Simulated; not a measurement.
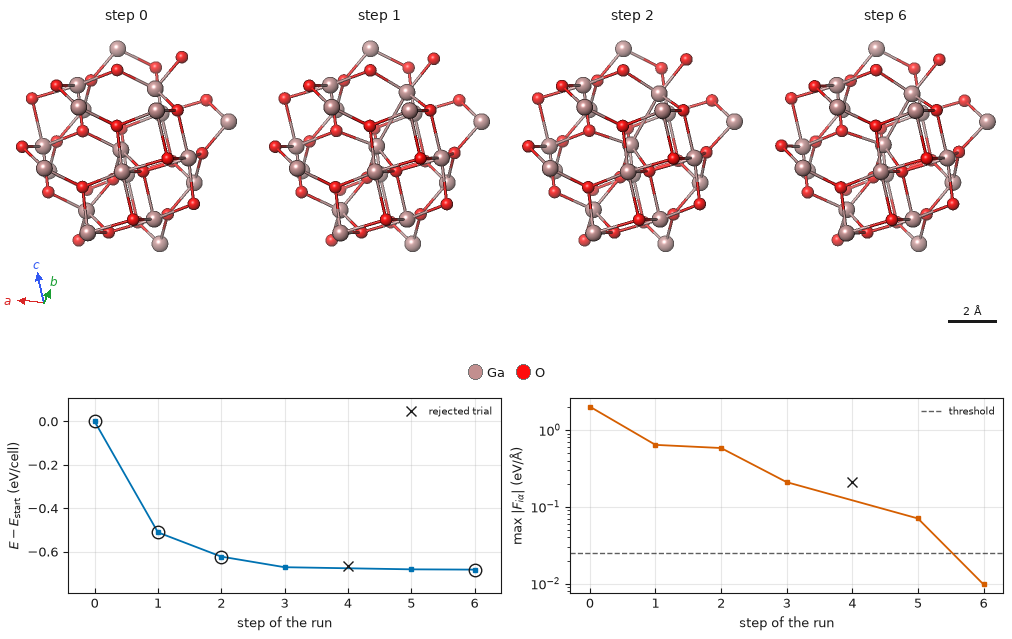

Frames of a relaxation of a defect cell of composition Ga₁₆O₂₃, marked on the history of the run. The picture is a ball-and-stick view of the atoms within 5.0 Å of the atom that moves most (axes of the cell of the calculation (origin shifted)), seen from a free direction.

Case: O vacancy (site i), charge +0, atoms relaxed at the host's cell.

All numbers below come from DFT PBEsol, scalar-relativistic, plane waves, PAW. Set-up: plane-wave cutoff 420 eV; k-point mesh 2 × 2 × 2; occupations gaussian; smearing width 0.01 eV; mesh shifted by (0.5, 0.5, 0.5); no spin polarisation; atoms relaxed in a fixed cell; force threshold 0.025 eV/Å; at most 45 steps.

### What happens along the run?

The largest moves, 0.26 Å, are those of Ga atoms. Largest moves by element: Ga 0.26 Å, O 0.13 Å. The cell doesn't change. Among the contacts that change: Ga–Ga 3.047 → 2.547 Å, Ga–O 2.017 → 1.924 Å, Ga–O 1.842 → 1.911 Å, Ga–O 1.873 → 1.937 Å. Among the angles between lasting bonds that change: O–Ga–O 107.1° → 99.0°, O–Ga–O 105.9° → 98.0°, Ga–O–Ga 121.6° → 114.2°. The energy falls by 0.682 eV per cell of the calculation in 5 accepted moves (6 points after the start). The largest force component goes from 2 to 0.0098 eV/Å. The line search rejected the trial step at point 4 of the run, counted from 0. From step 0 to 1: Ga atoms move most (0.20 Å), energy −0.511 eV per cell of the calculation. From step 1 to 2: Ga atoms move most (0.07 Å), energy −0.112 eV per cell of the calculation. From step 2 to 6: a Ga atom moves most (0.12 Å), energy −59.9 meV per cell of the calculation.

| step | E − E(0), meV/atom | largest force component, eV/Å | note |
| --- | --- | --- | --- |
| 0 | 0.00 | 2.0167 |  |
| 1 | -13.09 | 0.6410 |  |
| 2 | -15.96 | 0.5831 |  |
| 3 | -17.21 | 0.2095 |  |
| 4 | -17.11 | 0.2111 | rejected |
| 5 | -17.46 | 0.0705 |  |
| 6 | -17.49 | 0.0098 |  |

Limits of the set-up: the periodic images lie only 7.5 Å apart, so the values are limited by the cell's size.

Cost: the PBEsol relaxation behind this (39 atoms in its input) needed 3.5 min (wall time) on 4 threads of Intel Xeon at 2.5 GHz (Skylake/Cascade Lake), with a peak memory of 1.9 GiB. Launch command: `dft run input.yaml --threads 4 --pin off --max-ram 10240MiB --backend cpu --events-out ev --progress --plain --runs-dir out`. The machine was shared with other jobs. The program was a development build.
